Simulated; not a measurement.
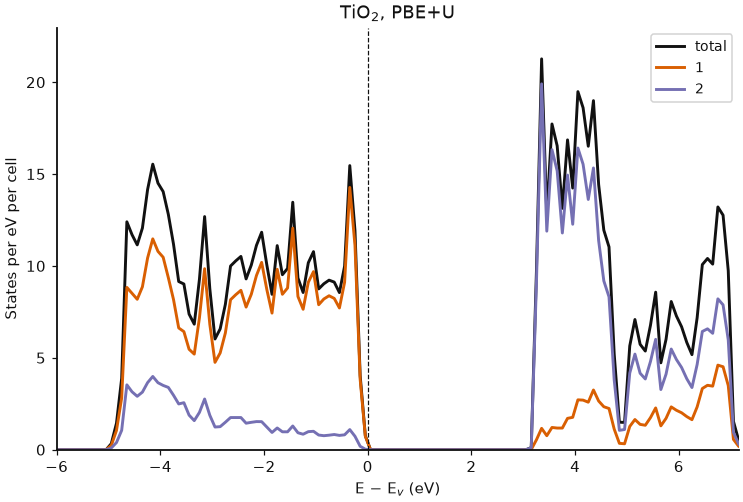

Density of states. Energies are counted from the top of the valence band. The partial curves are projected on Löwdin-orthogonalised atomic shells.

Calculation on TiO2, space group Pbcn, 12 atoms in the cell; a = 4.55 Å, b = 5.52 Å, c = 4.91 Å, α = 90.00°, β = 90.00°, γ = 90.00°.

Computed with an electronic-structure code: PBE, Ti d U = 5 eV, built-in PAW, no spin polarisation, no spin-orbit coupling, 6×5×6 k mesh in the self-consistent step, 420 eV cutoff, Fermi-Dirac smearing of 0.05 eV.

Q: The numbered curves are projections. Which is which? The candidates: O, Ti.

A: 1 is O; 2 is Ti.

Q: Is there a gap at the Fermi level, and how wide?

A: There is a gap; over the k points computed it is 3.17 eV.

The density of states comes from the program's own step for it, whose mesh and broadening can differ from those of the self-consistent step. Odd divisions of the mesh miss points on the zone boundary, where band edges often lie, so the gap on the mesh can be too wide. The cell is at 9 GPa in this functional. The usual form of TiO2 is rutile or anatase.

Timing: the run behind this (12 atoms in its input) took 34 s (wall time) on 4 threads of Arm Neoverse V1, with a peak memory of 1.4 GiB. Command: `dft run input.yaml --threads 4 --pin off --max-ram 11264MiB --backend cpu --events-out ev --progress --plain --runs-dir out`. The host was shared with other jobs. The program was a development build.
